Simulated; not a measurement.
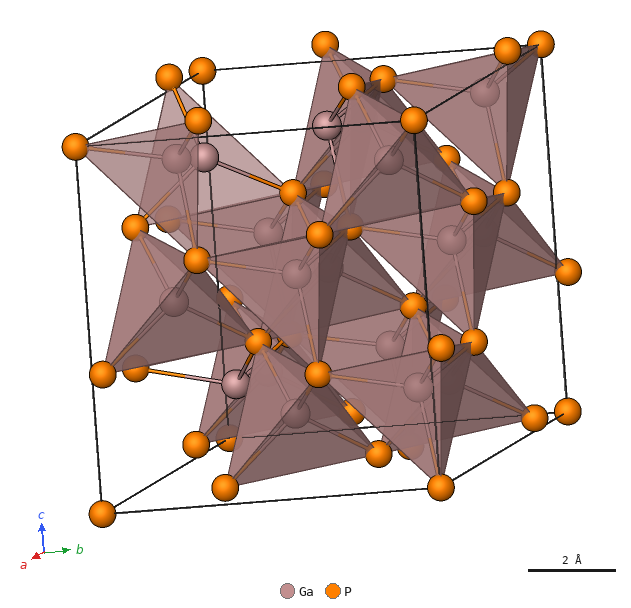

Figure: polyhedral view slightly off an axis. Atoms at the boundary of the simulation cell (the box) are drawn once for each face, edge or corner they touch. Some atoms of the next cells are drawn as well.

Bonds shown: Ga–P up to 2.98 Å (cut-off distances).

The composition is Ga18P17.

### What is the coordination of P?

Each P has four Ga in a tetrahedral arrangement at about 2.3 to 2.4 Å.

### What kind of network do the bonds form?

The bonds build a three-dimensional framework.

It goes back to a structure listed in the Materials Project, repeated into a supercell with a point defect put in. The atoms were relaxed in a fixed cell with DFT PBE, scalar-relativistic, plane waves, PAW.

Cost: the PBE relaxation behind this (35 atoms in its input) took 2.5 min (wall time) on 4 threads of AMD EPYC 7B13 (Zen 3), with a peak memory of 2.8 GiB. The host was shared with other jobs. The program was a development build.
